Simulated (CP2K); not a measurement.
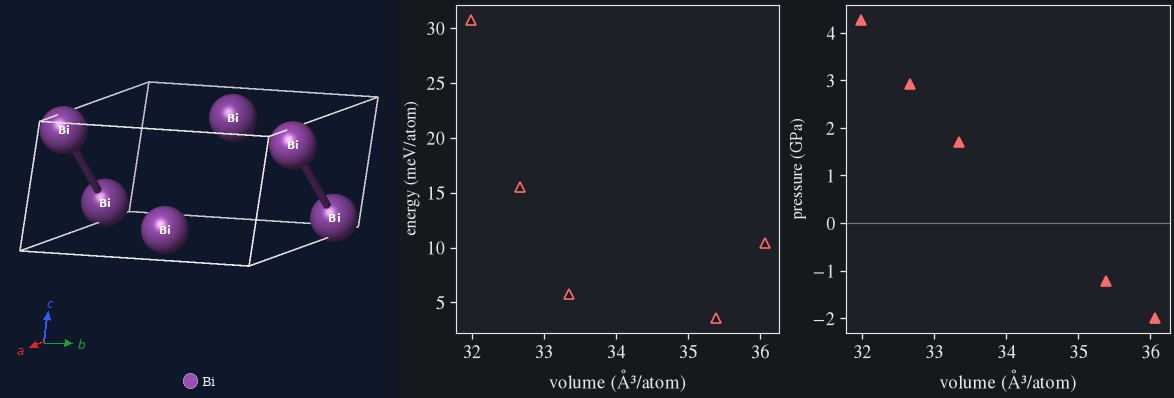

The picture above shows the energy and pressure against volume for Bi, space group C2/m (No. 12). The conventional cell is drawn beside the plot.

Starting cell:
```xyz
2
Lattice="4.6886 0.0000 0.0000 0.5028 4.6616 0.0000 -0.9377 -0.8420 3.1136" Properties=species:S:1:pos:R:3 pbc="T T T"
Bi    3.1055    2.7886    2.6695
Bi    1.1482    1.0311    0.4440
```

Calculation (CP2K 2026.2): DFT in Gaussian orbitals with a plane-wave density, no spin polarisation; energies at scaled volumes of the given cell, shape and fractions fixed, counted from the fit's minimum, third-order Birch-Murnaghan fit. Level: PBE.

k mesh 6×6×9; occupations Fermi–Dirac; smearing width 0.05 eV; potentials GTH PBE with UZH TZVP basis; density cutoff 6123 eV; program settings ngrids 5, basis sets Bi TZVP-MOLOPT-PBE-GTH-q5, cutoff ry 450 Ry, rel cutoff ry 60 Ry.

The points at volume 34.03 Å³/atom and 34.71 Å³/atom are left out of the plot. What values does the calculation give there?

```tsv
volume (Å³/atom)	energy (meV/atom)	pressure (GPa)
34.03	0.83	0.63
34.71	0.27	-0.34
```

Keep in mind: spin-orbit coupling left out, heavy elements; the atomic fractions, and in a volume scan the shape, are frozen while scaling, which makes layered, chain and framework solids too stiff.

The PBE equation of state behind this (2 atoms in its input) took 8.7 min of wall time on one thread of AMD EPYC (Zen 3). The host was shared with other jobs, which can slow a run.
